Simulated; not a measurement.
The calculation's input:

```
crystal:
  lattice:
    - [0.0, 2.2660723845, 2.2660723845]
    - [2.2660723845, 0.0, 2.2660723845]
    - [2.2660723845, 2.2660723845, 0.0]
  atoms:
    - { symbol: B, position: [0.0, 0.0, 0.0] }
    - { symbol: P, position: [0.25, 0.25, 0.25] }
basis:
  ecutwfc: 420
kpoints:
  mp_grid: { grid: [10, 10, 10] }
hamiltonian:
  xc: pbe
scf:
  occupations: { method: gaussian, width: 0.02 }
output:
  forces: true
  stress: true
  eigenvalues: true
  write_density: true
  write_potential: true
  elf: true
  volumetric_format: npy
relax:
  adjacent_minimum: "off"
  f_tol: 0.005
  max_steps: 80
  cell: { stress_tol: 0.05 }
```

Run with:

```sh
dft run input.yaml --threads 4 --pin off --max-ram 10240MiB --backend cpu --events-out ev --progress --plain --runs-dir out
```

Below, planes, directions and counts refer to the conventional cell (a = 4.55 Å, b = 4.55 Å, c = 4.55 Å, α = 90.00°, β = 90.00°, γ = 90.00°).

The fields are those of the relaxed geometry.

Space group F-43m; a cell that goes back to a database of computed crystals (as listed there, or changed since), not necessarily the ambient phase.

The calculation used DFT PBE, scalar-relativistic, plane waves, PAW.

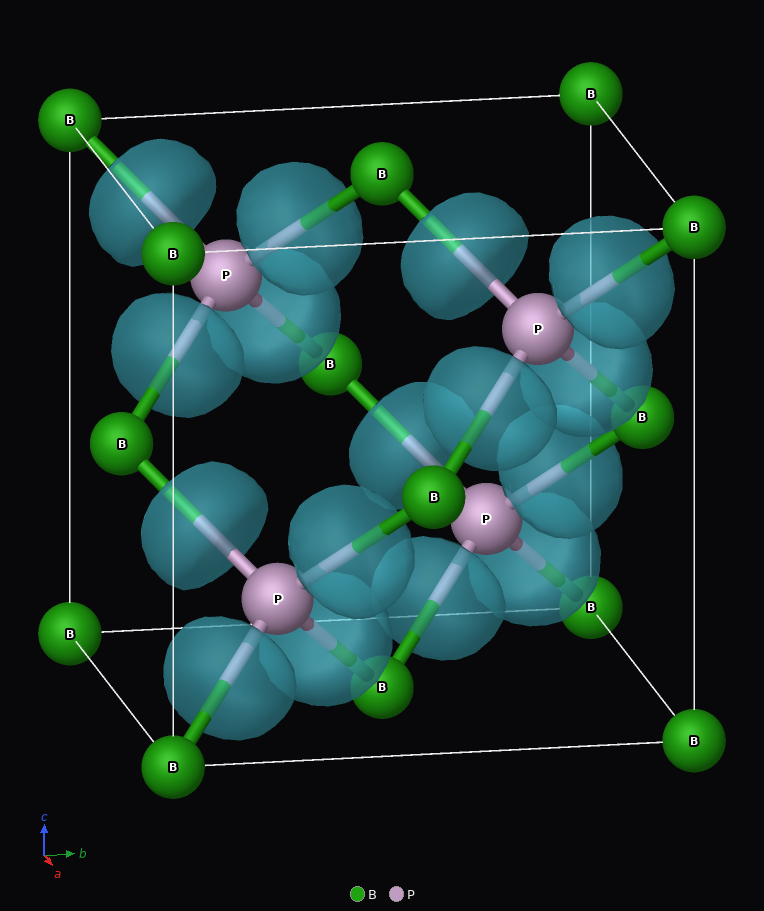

BP. Isosurface of the electron localisation function at 0.8 (cyan), seen slightly off an axis. Core shells and regions of very low density are left out. Sticks mark near contacts.

Describe the localisation domains.

Answer. The surface consists of 16 regions between bonded B–P atoms (shared pairs), counted in one cell of 8 atoms. Any copies at cell faces, edges or corners count once.

Values along some short contacts:
B–P (1.97 Å): the ELF peaks at about 0.95 between the atoms; localised, covalent bonding.

Does the calculation make it a metal, or give it a gap?

Answer. It is gapped, with a Kohn–Sham gap of 1.3 eV at the computed k-points, an upper bound to the gap of this method.

Cost: a run of the PBE cell relaxation behind this (2 atoms in its input) took 1.9 s of wall time on 4 threads of Intel Xeon 6975P-C (Granite Rapids), with a peak memory of 0.33 GiB. The host was shared, and the program was a development build.
